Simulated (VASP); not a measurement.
System: rocksalt KI, space group Fm-3m (No. 225), 2 atoms in the primitive cell.

```xyz
2
Lattice="0.0000 3.5081 3.5081 3.5081 0.0000 3.5081 3.5081 3.5081 0.0000" Properties=species:S:1:pos:R:3 pbc="T T T"
K     0.0000    0.0000    0.0000
I     3.5081    3.5081    3.5081
```

Computed with VASP 6.6.1: r2SCAN, VASP PAW PBE potentials, release 64 (K_sv, I), no spin polarisation, no spin-orbit coupling, 8×8×8 k mesh, 520 eV cutoff, Gaussian smearing of 0.03 eV.

Predict the main features of the density of states.

There is a gap; over the k points computed it is 4.66 eV (direct to within 0.02 eV). Within the window shown, the tallest peak of the filled states lies 0.4 eV under the valence-band top, at about 6.1 states per eV and cell.

The PAW data sets were made with another functional. Spin-orbit coupling is left out, which matters for I. LDA, GGA and most meta-GGA functionals understate gaps. The cell was derived from a database entry in an earlier step, so it needn't be the measured one.

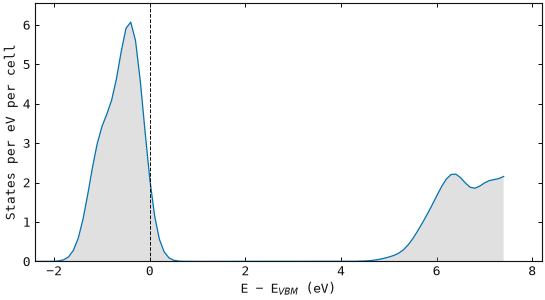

Density of states. Energies are counted from the top of the valence band. The DOS curve is built from the levels of the k mesh with Gaussians 0.55 eV wide, which also blur the band edges; ripples of that width can come from the mesh.

Run time: the r2SCAN band structure behind this (2 atoms in its input) took 10 min of wall time on one MPI rank of AMD EPYC 9R45 (Zen 5). Command: `mpirun -np 1 vasp_std > vasp.out`. The host was shared with other jobs, which can slow a run.
